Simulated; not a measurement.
# Run report: Nb12HN12Cl, geometry relaxation (part 1 of 3)

The run: geometry relaxation of Nb12HN12Cl (slab, 26 atoms in the cell). Method and program: DFT PBE+D3(BJ), scalar-relativistic, plane waves, PAW, no spin polarisation.

The structure derives from an entry of the Crystallography Open Database. The input holds or restrains some coordinates. It belongs to a series of runs on one base structure; here: 1 HCl a cell, tilted, over a top N site.

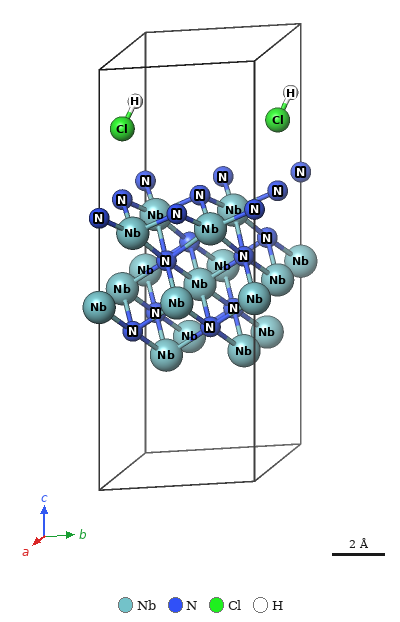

*The structure as given in the input (ball-and-stick view of the cell of the calculation, with the vacuum cut short, seen slightly off an axis). An atom can appear more than once, as a periodic image.*

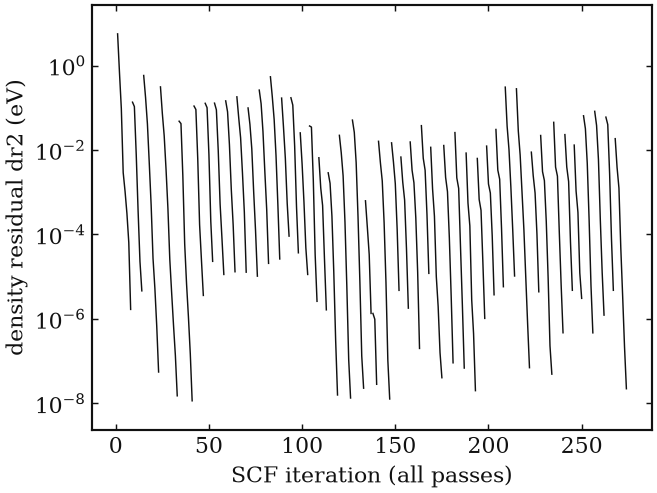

*Convergence of the self-consistent field: density residual dr2 against the SCF iteration. The dotted lines part the SCF passes of the relaxation: geometry steps, rejected trials and re-solves on a re-selected basis.*

The 46 passes take 3 to 10 iterations each, 274 in all.

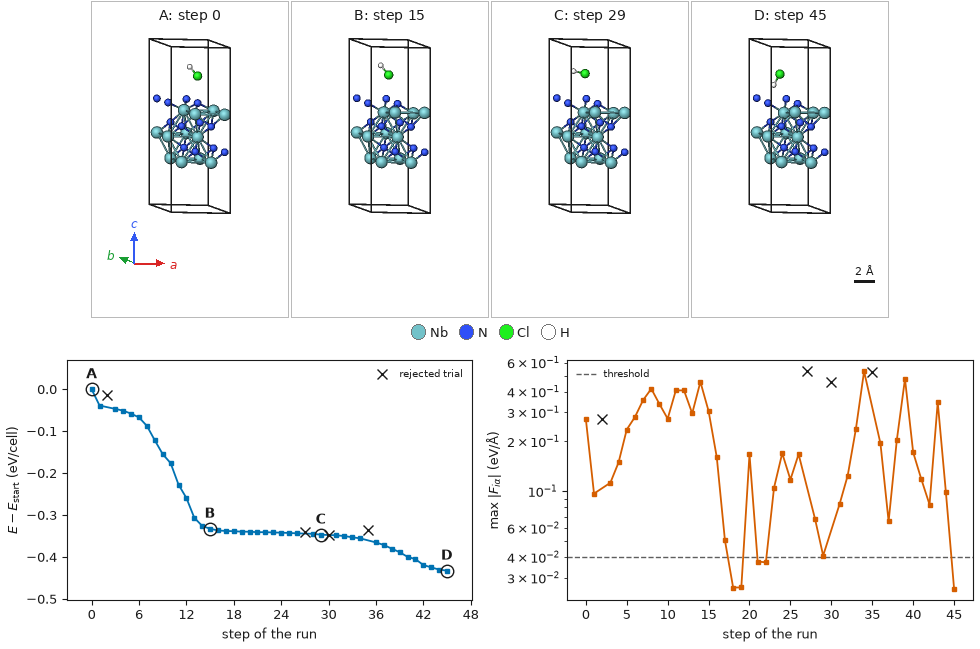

*Frames of the restrained relaxation (ball-and-stick view of the cell of the calculation, with the vacuum cut short (origin shifted), seen slightly off an axis) above the curves, on which the letters mark them (the first geometry is step 0 here and step 1 in the log).*

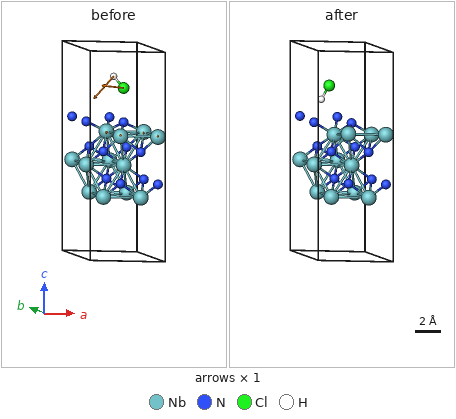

*Before (left) and after (right) the restrained relaxation, at one scale (ball-and-stick view of the cell of the calculation, with the vacuum cut short (origin shifted), seen slightly off an axis). The orange arrows give the displacements, at true length.*

H26 moves most: 2.58 Å. By element the largest moves are H 2.58 Å, Cl 2.01 Å, Nb 0.29 Å, N 0.11 Å. The cell doesn't change. Distances before and after: Nb10–Nb20 3.211 → 2.960 Å, Nb12–Nb20 3.211 → 2.968 Å, Nb10–Nb19 3.211 → 3.424 Å, Nb10–Nb18 3.211 → 3.009 Å. Among the angles that change: Nb10–N13–Nb20 91.9° → 82.8°, Nb10–N13–Nb17 176.8° → 168.6°, Nb10–N13–Nb18 91.9° → 84.0°. The energy falls by 0.432 eV per cell of the calculation in 45 geometry steps. Largest force component left free by the constraints: 0.27 eV/Å at the start, 0.026 eV/Å at the end. The line search rejected the trial steps at points 2, 27, 30, 35 (counted from 0) and went back. (Atoms are counted from 1 in the order of the input.)

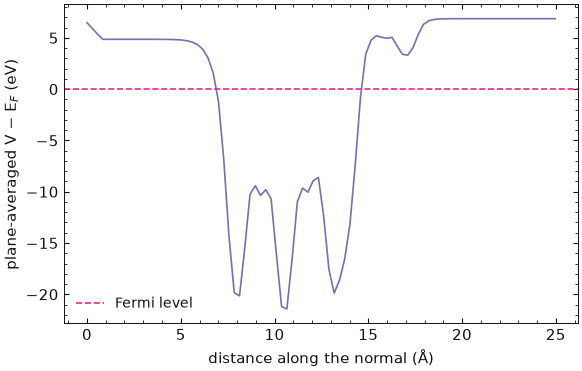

*Plane average of the electrostatic potential energy of an electron across the cell, from the Fermi level.*

The vacuum level lies 6.87 eV above the Fermi level on the upper side and 4.86 eV on the lower.

The input that produced these results follows, with the program's output.

### Input file
```yaml
crystal:
  lattice:
    - [6.2011598392, 0.0, 0.0]
    - [-3.1005799196, 5.3703619537, 0.0]
    - [0.0, 0.0, 25.2415322582]
  atoms:
    - { symbol: Nb, position: [0.1666666667, 0.3333333333, 0.3169379702] }
    - { symbol: Nb, position: [0.1666666667, 0.8333333333, 0.3169379702] }
    - { symbol: Nb, position: [0.6666666667, 0.3333333333, 0.3169379702] }
    - { symbol: Nb, position: [0.6666666667, 0.8333333333, 0.3169379702] }
    - { symbol: "N", position: [0.3333333333, 0.1666666667, 0.3670857362] }
    - { symbol: "N", position: [0.3333333333, 0.6666666667, 0.3670857362] }
    - { symbol: "N", position: [0.8333333333, 0.1666666667, 0.3670857362] }
    - { symbol: "N", position: [0.8333333333, 0.6666666667, 0.3670857362] }
    - { symbol: Nb, position: [0.5, 0.5, 0.4172335022] }
    - { symbol: Nb, position: [0.5, 0.0, 0.4172335022] }
    - { symbol: Nb, position: [0.0, 0.5, 0.4172335022] }
    - { symbol: Nb, position: [0.0, 0.0, 0.4172335022] }
    - { symbol: "N", position: [0.6666666667, 0.3333333333, 0.4669654822] }
    - { symbol: "N", position: [0.6666666667, 0.8333333333, 0.4669654822] }
    - { symbol: "N", position: [0.1666666667, 0.3333333333, 0.4669654822] }
    - { symbol: "N", position: [0.1666666667, 0.8333333333, 0.4669654822] }
    - { symbol: Nb, position: [0.8333333333, 0.6666666667, 0.522852229] }
    - { symbol: Nb, position: [0.8333333333, 0.1666666667, 0.522852229] }
    - { symbol: Nb, position: [0.3333333333, 0.6666666667, 0.522852229] }
    - { symbol: Nb, position: [0.3333333333, 0.1666666667, 0.522852229] }
    - { symbol: "N", position: [0.0, 0.5, 0.5588240756] }
    - { symbol: "N", position: [0.0, 0.0, 0.5588240756] }
    - { symbol: "N", position: [0.5, 0.5, 0.5588240756] }
    - { symbol: "N", position: [0.5, 0.0, 0.5588240756] }
    - { symbol: Cl, position: [0.5, 0.0, 0.671337055] }
    - { symbol: H, position: [0.3859399496, 0.0496662853, 0.7074877922] }
basis:
  ecutwfc: 420
kpoints:
  mp_grid: { grid: [4, 4, 1] }
hamiltonian:
  xc: pbe
  dispersion: d3bj
scf:
  occupations: { method: gaussian, width: 0.1 }
output:
  forces: true
  eigenvalues: true
relax:
  adjacent_minimum: "off"
  f_tol: 0.04
  max_steps: 100
  constraints: [{ sites: [0, 1, 2, 3, 4, 5, 6, 7, 8, 9, 10, 11] }]
efield:
  axis: 3
  dipole_correction: true
  ramp_width: 0.04
```

Launched with:
```bash
dft run input.yaml --threads 4 --pin off --max-ram 10240MiB --backend cpu --events-out ev --progress --plain --runs-dir out
```

### What the program printed
```
Engine: dft, aarch64-unknown-linux-gnu
Pseudopotentials: kind: paw
Pseudopotential: Nb, paw, valence charge 13, recommended cutoff 420 eV (normal), Nb.paw
Pseudopotential: N, paw, valence charge 5, recommended cutoff 420 eV (normal), N.paw
Pseudopotential: Cl, paw, valence charge 7, recommended cutoff 420 eV (normal), Cl.paw
Pseudopotential: H, paw, valence charge 1, recommended cutoff 420 eV (normal), H.paw
Functional definition: PBE
  parameter kappa = 0.804
  parameter beta = 0.06672455060314922
  exchange = pbe_x(kappa = kappa, mu = beta*pi^2/3)
  correlation = pbe_c(beta = beta)
Crystal: 26 atoms, lattice volume = 840.605 Å³
Basis set: ecut = 420 eV, 16495 PW (Γ), exchange–correlation on 90×90×360 points (8 copies of the dense FFT grid, shifted against one another)
Bands: 138, of which v1, the nominal top of the filled ones, is band 112 counted from 1 (111 counted from 0)
Symmetry: 1 space group operations
Space group: P1 (ITA 1), of the structure as read, at distance tolerance 9.4e-5 Å
k-points: 10 of 16 (time reversal used)
Non-local potential: Nb, projectors of the file, l = 0: 3, l = 1: 2, l = 2: 2, l = 3: 1
Non-local potential: N, projectors of the file, l = 0: 2, l = 1: 2, l = 2: 1
Non-local potential: Cl, projectors of the file, l = 0: 2, l = 1: 2, l = 2: 2
Non-local potential: H, projectors of the file, l = 0: 2, l = 1: 1
PAW form: soft (Blöchl's): semilocal exchange-correlation on the pseudo side does not see the compensation charge
PAW one-centre angular grid: Nb, 590 points (default); XC on 64 Gauss nodes
PAW one-centre angular grid: N, 110 points (default); XC on 64 Gauss nodes
PAW one-centre angular grid: Cl, 110 points (default); XC on 64 Gauss nodes
PAW one-centre angular grid: H, 110 points (default); XC on 64 Gauss nodes
Initial density: superposition of atomic densities (neutral atoms: chi_scale 0, normalization atom), corrected by the library's trained network
Initial wavefunctions: pseudopotential atomic-orbital guess
Functional: x = pbe(κ = 0.804, μ = 0.2195149727645171), c = pbe(β = 0.06672455060314922)
SCF iter   1: F=—  HF=-60353.743607 eV  |F-HF|=—  |Δ(HF+E_count)|=         —  Δρ=6.88e-3  dr2=5.64e0  ethr=1.77e-3  p=-0.055 e·Å  D=-1.19e-2 V/Å  ΔV_dip=0.30 eV  dr2_dipole=1.42e0  V_vac-E_F(+/−)=5.15/4.85 eV  ⟨swp⟩=7.9  Hψ=6679  notcnv=0
efield: sawtooth ramp at fractional position 0.9922 (placed from the atoms, in the widest stretch of the axis that holds none; the zero of the levels goes with the place), width 0.0400; the density the first Hamiltonian is built on has a dipole p = -0.055 e·Å; the dipole correction subtracts the counter field D = -1.19e-2 V/Å, which shifts the + side's vacuum level by +0.30 eV against the − side's; the planar-averaged density in the ramp window peaks in size at 6.2e-5 e/Å³
preconditioner: auto → LDOS  [metal: Δε(μ)=0.052 eV  Ē_g=7.975 eV  σ=0.100 eV  W_gap=0.27  n_scr=148 (ndim 8)  ℏωp=14.5 eV  f_vac=0.581  D(μ)=23.23/eV (n_scr^D=148)  β→1.0]
SCF iter   2: F=—  HF=-60353.597381 eV  |F-HF|=—  |Δ(HF+E_count)|=   1.46e-1  Δρ=2.63e-3  dr2=6.92e-1  ethr=1.77e-3  p=-0.004 e·Å  D=-9.02e-4 V/Å  ΔV_dip=0.02 eV  dr2_dipole=1.68e-1  V_vac-E_F(+/−)=4.86/4.84 eV  ⟨swp⟩=1.0  Hψ=1590  notcnv=0  defer=3
SCF iter   3: F=—  HF=-60353.578787 eV  |F-HF|=—  |Δ(HF+E_count)|=   1.86e-2  Δρ=1.37e-3  dr2=9.56e-2  ethr=3.09e-4  p=-0.017 e·Å  D=-3.70e-3 V/Å  ΔV_dip=0.09 eV  dr2_dipole=2.18e-2  V_vac-E_F(+/−)=4.93/4.84 eV  ⟨swp⟩=1.7  Hψ=1426  notcnv=0  defer=35
SCF iter   4: F=—  HF=-60353.575681 eV  |F-HF|=—  |Δ(HF+E_count)|=   3.11e-3  Δρ=3.70e-4  dr2=2.92e-3  ethr=4.27e-5  p=-0.010 e·Å  D=-2.11e-3 V/Å  ΔV_dip=0.05 eV  dr2_dipole=4.06e-4  V_vac-E_F(+/−)=4.86/4.81 eV  ⟨swp⟩=2.0  Hψ=1711  notcnv=0  defer=35
SCF iter   5: F=—  HF=-60353.576014 eV  |F-HF|=—  |Δ(HF+E_count)|=   3.34e-4  Δρ=2.11e-4  dr2=1.05e-3  ethr=1.30e-6  p=-0.015 e·Å  D=-3.23e-3 V/Å  ΔV_dip=0.08 eV  dr2_dipole=1.81e-4  V_vac-E_F(+/−)=4.90/4.82 eV  ⟨swp⟩=3.0  Hψ=2412  notcnv=0  defer=64
SCF iter   6: F=—  HF=-60353.575874 eV  |F-HF|=—  |Δ(HF+E_count)|=   1.40e-4  Δρ=6.79e-5  dr2=3.15e-4  ethr=4.69e-7  p=-0.012 e·Å  D=-2.48e-3 V/Å  ΔV_dip=0.06 eV  dr2_dipole=5.63e-5  V_vac-E_F(+/−)=4.88/4.82 eV  ⟨swp⟩=3.0  Hψ=2053  notcnv=0  defer=64
SCF iter   7: F=—  HF=-60353.575869 eV  |F-HF|=—  |Δ(HF+E_count)|=   5.15e-6  Δρ=2.70e-5  dr2=6.47e-5  ethr=1.41e-7  p=-0.012 e·Å  D=-2.59e-3 V/Å  ΔV_dip=0.07 eV  dr2_dipole=2.52e-5  V_vac-E_F(+/−)=4.88/4.81 eV  ⟨swp⟩=2.0  Hψ=1305  notcnv=0  defer=64
SCF iter   8: F=-60353.575871 eV  HF=-60353.575871 eV  |F-HF|=6.87e-7  |Δ(HF+E_count)|=   2.25e-6  Δρ=9.76e-6  dr2=1.68e-6  ethr=1.79e-8  p=-0.012 e·Å  D=-2.50e-3 V/Å  ΔV_dip=0.06 eV  dr2_dipole=1.74e-7  V_vac-E_F(+/−)=4.88/4.81 eV  ⟨swp⟩=13.5  Hψ=6428  notcnv=0
SCF 1 converged in 8 iterations: F = -60353.575871 eV  dr2 = 1.68e-6
  greatest PAW one-centre occupation: 0.998 electrons in one spin orbital (limit 2), on the Nb atom at site 16 (counted from 0), in its partial waves of l = 0
relax step   1: F+E_penalty+E_count = -60353.57587065 eV  Δ(F+E_penalty+E_count) = +0.000e0 eV  max|allowed force component| = 2.740e-1 eV/Å  Δτ_max = 0.0000 Å  (8 SCF iters, dr2 threshold 4.00e-5 eV, accepted)
Initial density: handed on by an earlier stage of this run
Initial wavefunctions: those handed on with the density
iter 1 solved again at ethr=5.91e-5 eV; its pass at ethr=3.10e-3 eV (dr2=1.32e-1 eV) is discarded
SCF iter   1: F=—  HF=-60353.633090 eV  |F-HF|=—  |Δ(HF+E_count)|=         —  Δρ=5.83e-3  dr2=1.36e-1  ethr=5.91e-5  p=-0.012 e·Å  D=-2.50e-3 V/Å  ΔV_dip=0.06 eV  dr2_dipole=6.16e-3  V_vac-E_F(+/−)=4.88/4.82 eV  ⟨swp⟩=2.1  Hψ=4971  notcnv=0  defer=8
efield: sawtooth ramp at fractional position 0.9922 (handed on by an earlier solve), width 0.0400; the density the first Hamiltonian is built on has a dipole p = -0.012 e·Å; the dipole correction subtracts the counter field D = -2.50e-3 V/Å, which shifts the + side's vacuum level by +0.06 eV against the − side's; the planar-averaged density in the ramp window peaks in size at 6.3e-7 e/Å³
preconditioner: auto → LDOS  [metal: Δε(μ)=0.002 eV  Ē_g=8.029 eV  σ=0.100 eV  W_gap=0.01  n_scr=148 (ndim 8)  ℏωp=14.5 eV  f_vac=0.580  D(μ)=21.24/eV (n_scr^D=136)  β→1.0]
SCF iter   2: F=—  HF=-60353.649250 eV  |F-HF|=—  |Δ(HF+E_count)|=   1.62e-2  Δρ=2.78e-3  dr2=1.07e-1  ethr=5.91e-5  p=-0.073 e·Å  D=-1.58e-2 V/Å  ΔV_dip=0.40 eV  dr2_dipole=1.10e-3  V_vac-E_F(+/−)=5.20/4.81 eV  ⟨swp⟩=4.2  Hψ=2528  notcnv=0  defer=8
SCF iter   3: F=—  HF=-60353.616279 eV  |F-HF|=—  |Δ(HF+E_count)|=   3.30e-2  Δρ=8.45e-4  dr2=7.71e-3  ethr=4.79e-5  p=-0.010 e·Å  D=-2.19e-3 V/Å  ΔV_dip=0.06 eV  dr2_dipole=5.97e-4  V_vac-E_F(+/−)=4.86/4.81 eV  ⟨swp⟩=3.7  Hψ=2080  notcnv=0  defer=8
SCF iter   4: F=—  HF=-60353.614175 eV  |F-HF|=—  |Δ(HF+E_count)|=   2.10e-3  Δρ=1.37e-4  dr2=3.57e-4  ethr=3.44e-6  p=-0.021 e·Å  D=-4.43e-3 V/Å  ΔV_dip=0.11 eV  dr2_dipole=7.12e-5  V_vac-E_F(+/−)=4.92/4.81 eV  ⟨swp⟩=3.0  Hψ=2017  notcnv=0  defer=8
SCF iter   5: F=—  HF=-60353.614486 eV  |F-HF|=—  |Δ(HF+E_count)|=   3.11e-4  Δρ=2.95e-5  dr2=2.29e-5  ethr=1.59e-7  p=-0.020 e·Å  D=-4.39e-3 V/Å  ΔV_dip=0.11 eV  dr2_dipole=4.79e-6  V_vac-E_F(+/−)=4.92/4.81 eV  ⟨swp⟩=3.0  Hψ=2294  notcnv=0  defer=9
SCF iter   6: F=-60353.614482 eV  HF=-60353.614486 eV  |F-HF|=4.73e-6  |Δ(HF+E_count)|=   6.01e-8  Δρ=1.13e-5  dr2=4.62e-6  ethr=2.09e-9  p=-0.020 e·Å  D=-4.41e-3 V/Å  ΔV_dip=0.11 eV  dr2_dipole=1.17e-6  V_vac-E_F(+/−)=4.92/4.81 eV  ⟨swp⟩=13.8  Hψ=7223  notcnv=0
SCF 2 converged in 6 iterations: F = -60353.614482 eV  dr2 = 4.62e-6
[... from here on the iterations of each SCF are left out, up to the last one ...]
relax step   2: F+E_penalty+E_count = -60353.61448175 eV  Δ(F+E_penalty+E_count) = -3.861e-2 eV  max|allowed force component| = 9.679e-2 eV/Å  Δτ_max = 0.1950 Å  (6 SCF iters, dr2 threshold 4.69e-6 eV, accepted)
[... from here on the SCF iterations and repeated set-up lines of each step are left out, up to the last step ...]
SCF 3 converged in 9 iterations: F = -60353.590443 eV  dr2 = 5.53e-8
relax step   3: F+E_penalty+E_count = -60353.59044297 eV  Δ(F+E_penalty+E_count) = +2.404e-2 eV  max|allowed force component| = 2.732e-1 eV/Å  Δτ_max = 0.2000 Å  (9 SCF iters, rejected (line search))
SCF 4 converged in 10 iterations: F = -60353.622635 eV  dr2 = 1.51e-8
relax step   4: F+E_penalty+E_count = -60353.62263457 eV  Δ(F+E_penalty+E_count) = -8.153e-3 eV  max|allowed force component| = 1.126e-1 eV/Å  Δτ_max = 0.0967 Å  (10 SCF iters, accepted)
SCF 5 converged in 8 iterations: F = -60353.626738 eV  dr2 = 1.15e-8
relax step   5: F+E_penalty+E_count = -60353.62673814 eV  Δ(F+E_penalty+E_count) = -4.104e-3 eV  max|allowed force component| = 1.493e-1 eV/Å  Δτ_max = 0.0975 Å  (8 SCF iters, accepted)
SCF 6 converged in 6 iterations: F = -60353.633987 eV  dr2 = 3.60e-6
relax step   6: F+E_penalty+E_count = -60353.63398734 eV  Δ(F+E_penalty+E_count) = -7.249e-3 eV  max|allowed force component| = 2.361e-1 eV/Å  Δτ_max = 0.1494 Å  (6 SCF iters, dr2 threshold 2.23e-5 eV, accepted)
SCF 7 converged in 5 iterations: F = -60353.642893 eV  dr2 = 2.31e-5
relax step   7: F+E_penalty+E_count = -60353.64289257 eV  Δ(F+E_penalty+E_count) = -8.905e-3 eV  max|allowed force component| = 2.811e-1 eV/Å  Δτ_max = 0.1818 Å  (5 SCF iters, dr2 threshold 5.57e-5 eV, accepted)
SCF 8 converged in 6 iterations: F = -60353.663202 eV  dr2 = 1.13e-5
relax step   8: F+E_penalty+E_count = -60353.66320204 eV  Δ(F+E_penalty+E_count) = -2.031e-2 eV  max|allowed force component| = 3.558e-1 eV/Å  Δτ_max = 0.1956 Å  (6 SCF iters, dr2 threshold 7.90e-5 eV, accepted)
SCF 9 converged in 6 iterations: F = -60353.697628 eV  dr2 = 1.31e-5
relax step   9: F+E_penalty+E_count = -60353.69762843 eV  Δ(F+E_penalty+E_count) = -3.443e-2 eV  max|allowed force component| = 4.166e-1 eV/Å  Δτ_max = 0.1978 Å  (6 SCF iters, dr2 threshold 1.00e-4 eV, accepted)
SCF 10 converged in 6 iterations: F = -60353.730433 eV  dr2 = 1.28e-5
relax step  10: F+E_penalty+E_count = -60353.73043305 eV  Δ(F+E_penalty+E_count) = -3.280e-2 eV  max|allowed force component| = 3.364e-1 eV/Å  Δτ_max = 0.1987 Å  (6 SCF iters, dr2 threshold 1.00e-4 eV, accepted)
SCF 11 converged in 6 iterations: F = -60353.751862 eV  dr2 = 1.03e-5
```

Timing: the PBE+D3(BJ) relaxation behind this (26 atoms in its input) took 24 min of wall time on 4 threads of Arm Neoverse V2, with a peak memory of 2.8 GiB. The host was shared, so the time is rough. The program was a development build.
